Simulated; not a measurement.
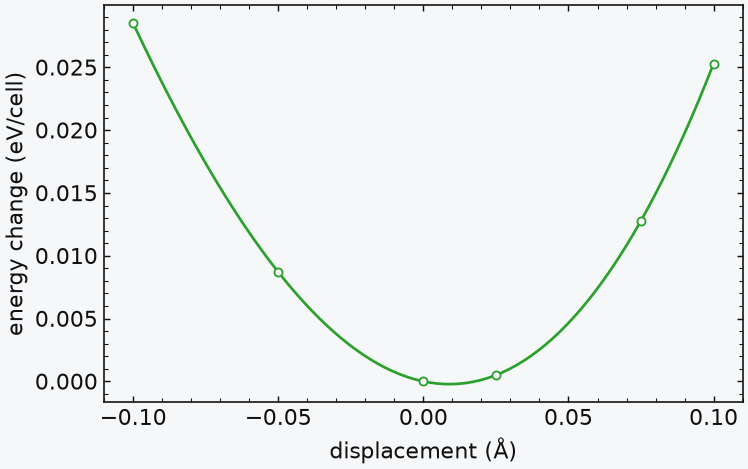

The figure shows the energy change against displacement.

How it was computed, with an electronic-structure code: all atoms of one element of a crystal moved along a line, all else fixed, by plane-wave density functional theory with PAW datasets, free energies less that of the undisturbed cell; scalar-relativistic. Level: LDA, no spin polarisation.

**For which of these solids was it computed?**
A. NaCl, Pm-3m (No. 221), 21.5 Å³/atom, moved element Cl, direction [-0.57735, -0.57735, -0.57735]
B. SnSeS, P3m1 (No. 156), 26.0 Å³/atom, moved element Se, direction [-0.69859, -0.40333, 0.59102]
C. MgSc, Pm-3m (No. 221), 23.3 Å³/atom, moved element Sc, direction [0.57735, 0.57735, 0.57735]

B, SnSeS: energy change from 0.0000 eV/cell to 0.0285 eV/cell. The others give: NaCl, energy change from 0.0000 eV/cell to 0.0031 eV/cell; MgSc, energy change from 0.0000 eV/cell to 0.0713 eV/cell.

For MgSc, limits of the calculation: reference crystal is not relaxed.

For NaCl, limits of the calculation: reference crystal is not relaxed.

For SnSeS, limits of the calculation: odd k mesh can miss points on the zone edge; reference crystal is not relaxed.

Cost: 22 of the runs behind this (LDA single point; inputs of 2 to 3 atoms) took 0.83 to 18 s of wall time each (median 10 s), on one thread (processor not recorded). The program was a development build.
